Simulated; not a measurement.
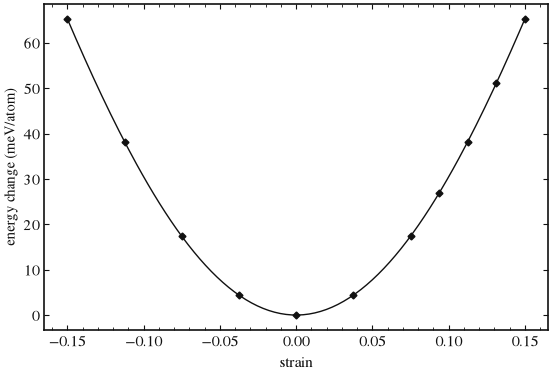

The plot gives the computed energy change against strain for Ti, space group Fm-3m (No. 225).

Cell as given: a = 2.868 Å, b = 2.868 Å, c = 2.868 Å, α = 60.00°, β = 60.00°, γ = 60.00°; 1 atom.

Computed with an electronic-structure code: homogeneous strain of a crystal along one Voigt pattern with engineering shear, fractional coordinates fixed, by plane-wave density functional theory with PAW datasets, free energies less that of the undisturbed cell; scalar-relativistic. Level: PBEsol, no spin polarisation.

- wave cutoff: 420 eV
- k mesh: 26×26×26
- occupations: Gaussian
- smearing width: 0.15 eV
- k shift: (0, 0, 0) (mesh steps)
- start: relaxed
- strain pattern: (0, 0, 0, 0, 1, 0) (xx yy zz yz xz xy with engineering shear)

The points at strain −0.1125, −0.0375, 0.075 and 0.15 follow from computed ones by symmetry.

Tabulate the plotted points.

```tsv
strain	energy change (meV/atom)
-0.1500	65.28
-0.1125	38.21
-0.0750	17.37
-0.0375	4.39
0.0000	0.00
0.0375	4.39
0.0750	17.37
0.0937	26.86
0.1125	38.21
0.1312	51.07
0.1500	65.28
```

Cost: 7 of the runs behind this (PBEsol single point) took 14 to 88 s of wall time each (median 66 s), on one thread of Intel Xeon at 2.5 GHz (Skylake/Cascade Lake). The hosts were shared with other jobs. The program was a development build.
